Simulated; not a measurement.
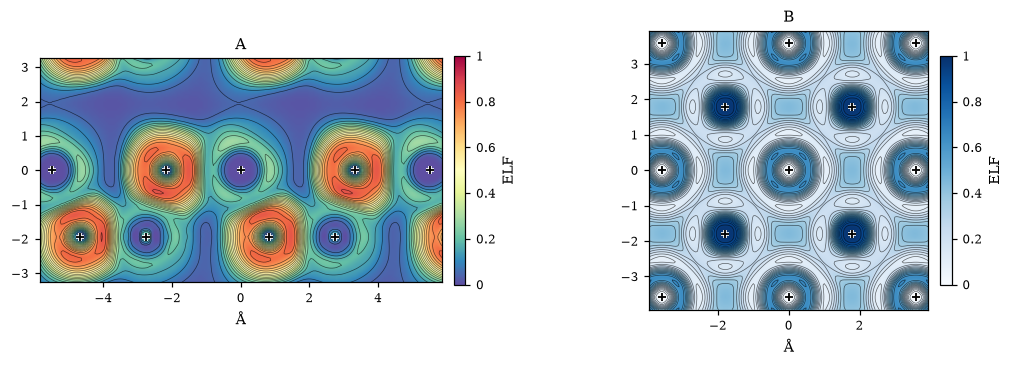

The ELF of 2 systems, each on a plane through atoms (crosses mark nuclei in the plane).

These are results of an electronic-structure code, DFT r2SCAN, scalar-relativistic, plane waves, PAW, not measurements.

System 1: TiCo3, the (001) plane of the conventional cell. Space group Pm-3m; spin-polarised.

```
Ti Co
1.0
     3.58720    0.00000    0.00000
     0.00000    3.58720    0.00000
     0.00000    0.00000    3.58720
Ti Co
1 3
Cartesian
  0.0000 0.0000 0.0000
  0.0000 1.7936 1.7936
  1.7936 0.0000 1.7936
  1.7936 1.7936 0.0000
```

System 2: InGaN2, the (110) plane of the calculation cell. Space group P3m1; a cell that goes back to a database of computed crystals (as listed there, or changed since), not necessarily the ambient phase.

Match each panel to its system.

Answer. Panel A is system 2, InGaN2: the plane holds In, Ga and N. Ga–N (1.92 Å): the ELF peaks at about 0.85 in the valence shell of N, 0.6 Å from its nucleus, and is about 0.50 at the midpoint. Panel B is system 1, TiCo3: the plane holds Ti and Co. Ti–Co (2.54 Å): the ELF is about 0.25 at the midpoint; no localised pair shows between them.

Wall-clock times: r2SCAN single point (8 atoms), 39 s on 2 threads of Arm Neoverse V2; r2SCAN cell relaxation (4 atoms), 6.6 min on one thread of Intel Xeon Platinum 8259CL (Skylake/Cascade Lake). Each time covers all that its run computed. The hosts were shared, so the times are rough. The program was a development build.
